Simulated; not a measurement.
System: HfPbO₃, space group Pm-3m (No. 221).

Input of the run:
```
crystal:
  lattice:
    - [4.1188547109, 0.0, 0.0]
    - [0.0, 4.1188547109, 0.0]
    - [0.0, 0.0, 4.1188547109]
  atoms:
    - { symbol: Hf, position: [0.5, 0.5, 0.5] }
    - { symbol: Pb, position: [0.0, 0.0, 0.0] }
    - { symbol: O, position: [0.0, 0.5, 0.5] }
    - { symbol: O, position: [0.5, 0.0, 0.5] }
    - { symbol: O, position: [0.5, 0.5, 0.0] }
basis:
  ecutwfc: 420
kpoints:
  mp_grid: { grid: [8, 8, 8] }
hamiltonian:
  xc: pbesol
scf:
  occupations: { method: fixed }
output:
  eigenvalues: true
phonons:
  method: dfpt
  dielectric: true
  rigid_motions: translations
  eigenvectors: true
```

Command:
```bash
dft run input.yaml --threads 2 --pin off --max-ram 7168MiB --backend cpu --events-out ev --progress --plain --runs-dir out
```

Calculation: harmonic phonon frequencies at the zone centre with atoms at rest in the given cell, without the long-range term of polar modes, the three translations left out, imaginary frequencies are negative; plane waves with PAW datasets, Γ-centred k mesh. Level: PBEsol, no spin polarisation.

- wave cutoff: 420 eV
- k mesh: 8×8×8
- occupations: fixed
- pressure: 0 GPa
- phonon method: linear response

What does the calculation give for the zone-centre optical phonon frequencies (the three acoustic modes are left out)?

Three modes are imaginary, the softest at 119.4i cm⁻¹, so the structure is dynamically unstable. The highest mode lies at 569.3 cm⁻¹ (without the field of polar modes). The optical modes lie at 119.4i (×3), 108.6 (×3), 141.0 (×3), 569.3 (×3) cm⁻¹.

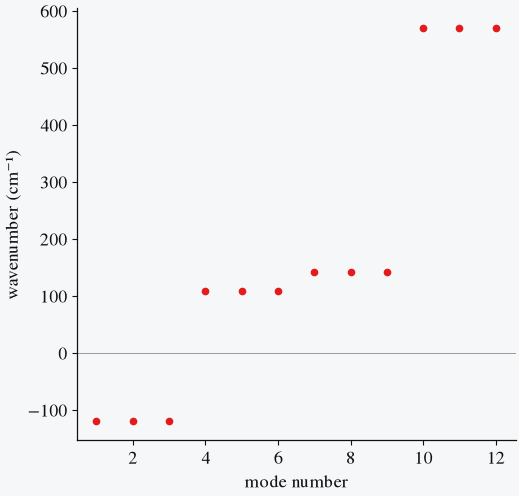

Imaginary frequencies are drawn as negative.

Note: response not fully shown to be converged on the k mesh.

The PBEsol phonon run behind this took 5.6 min of wall time on 2 threads of Arm Neoverse N1, with a peak memory of 2 GiB. The host was shared with other jobs. The program was a development build.
